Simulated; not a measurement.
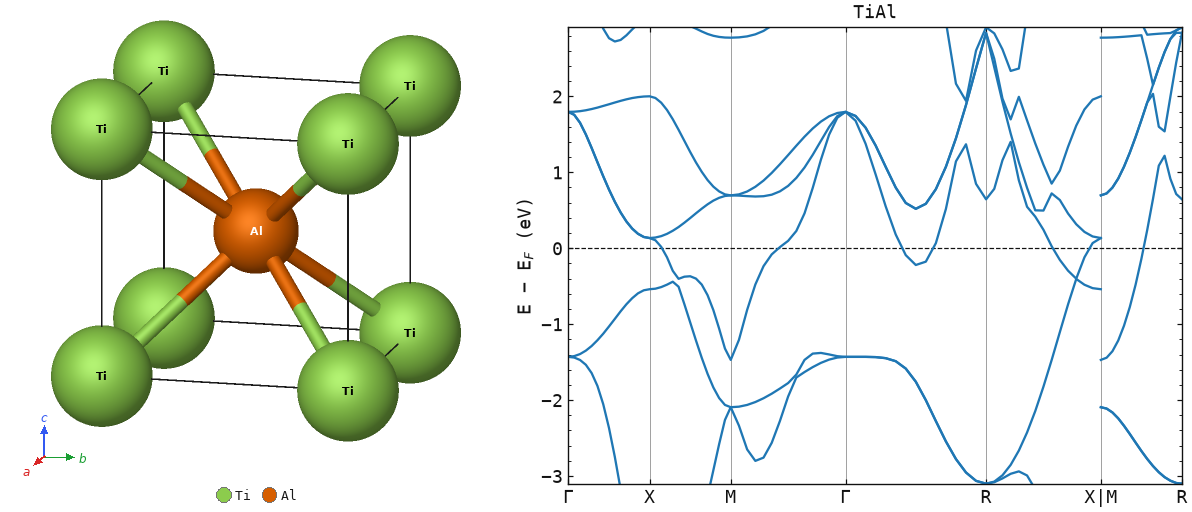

Band structure, beside the structure. Energies are counted from the Fermi level.

System: CsCl-type TiAl, space group Pm-3m, 2 atoms in the cell; cubic a = 3.179 Å.

Computed with an electronic-structure code: PBEsol, PseudoDojo stringent (PBEsol files), no spin polarisation, no spin-orbit coupling, 8×8×8 k mesh, 1143 eV cutoff, Fermi-Dirac smearing of 0.05 eV.

Question: Does this material conduct, going by its bands?

Answer: A metal: 1 band crosses the Fermi level along this path.

Question: On which lines of the path do bands cross the Fermi level?

Answer: Bands cross the Fermi level on X–M, M–Γ, Γ–R, R–X and M–R, and not on Γ–X.

Question: Which levels at Γ lie nearest to the Fermi level?

Answer: At Γ the nearest levels lie 1.43 eV below and 1.80 eV above the Fermi level.

The usual form of TiAl is tetragonal (L1₀).

Timing: the PBEsol band structure behind this (2 atoms in its input) needed 3.4 s of wall time on 2 threads of Arm Neoverse V2, with a peak memory of 0.33 GiB. The host was shared, so the time is rough. The program was a development build.
